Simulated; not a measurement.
System: YSi3Ni.

```
Y Si Ni
1.0
     3.90367    0.00000    0.00000
     0.00000   20.86438    0.00000
     0.00000    0.00000    3.91450
Y Si Ni
4 12 4
Direct
  0.00000 0.33097 0.50000
  0.50000 0.83097 0.50000
  0.00000 0.66903 0.50000
  0.50000 0.16903 0.50000
  0.00000 0.44367 0.00000
  0.50000 0.94367 0.00000
  0.00000 0.55633 0.00000
  0.50000 0.05633 0.00000
  0.00000 0.21771 0.00000
  0.50000 0.71771 0.00000
  0.00000 0.78229 0.00000
  0.50000 0.28229 0.00000
  0.00000 0.94371 0.50000
  0.50000 0.44371 0.50000
  0.00000 0.05629 0.50000
  0.50000 0.55629 0.50000
  0.00000 0.11030 0.00000
  0.50000 0.61030 0.00000
  0.00000 0.88970 0.00000
  0.50000 0.38970 0.00000
```

Space group Cmmm; a cell that goes back to a database of computed crystals (as listed there, or changed since), not necessarily the ambient phase; computed without spin polarisation.

The calculation used DFT PBEsol, scalar-relativistic, plane waves, PAW.

What will maps of the valence pseudo-density and electron localisation function show?

Si–Ni (2.24 Å): the density is about 0.53 e/Å³ at the midpoint; the ELF peaks at about 0.75 in the valence shell of Si, 0.8 Å from its nucleus, and is about 0.45 at the midpoint.
Si–Si (2.35 Å): ρ at the midpoint is about 0.58 e/Å³; the ELF peaks at about 0.95 between the atoms.
Y–Si (2.94 Å): ρ is about 0.2 e/Å³ halfway; the ELF peaks at about 0.70 in the valence shell of Si, 1.0 Å from its nucleus, and drops to about 0.15 between the two atoms.
Y–Ni (3.02 Å): the density is about 0.18 e/Å³ at the midpoint; the ELF is about 0.20 at the midpoint: no shared electron pair shows on this line.

Does the calculation give a band gap?

It is metallic or semimetallic at this level of theory: no gap opens.

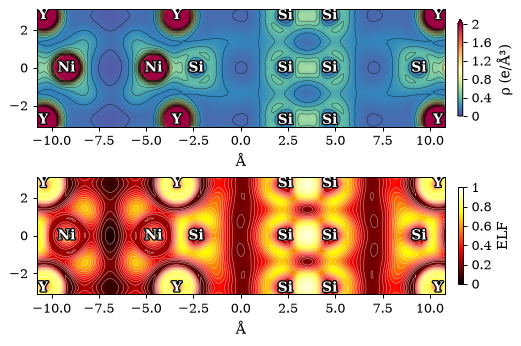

Computed valence pseudo-density and electron localisation function on the (101) plane of the conventional cell, in this order. 

Core electrons are frozen (PAW), and the valence fields are smoothed inside the atomic spheres.

Time and hardware: a run of the PBEsol cell relaxation behind this (10 atoms in its input) took 8.5 min of wall time on 4 threads of Intel Xeon at 2.5 GHz (Skylake/Cascade Lake), with a peak memory of 1.4 GiB. The command was `dft run input.yaml --threads 4 --pin off --max-ram 10240MiB --backend cpu --events-out ev --progress --plain --runs-dir out`. The host was shared with other jobs. The program was a development build.
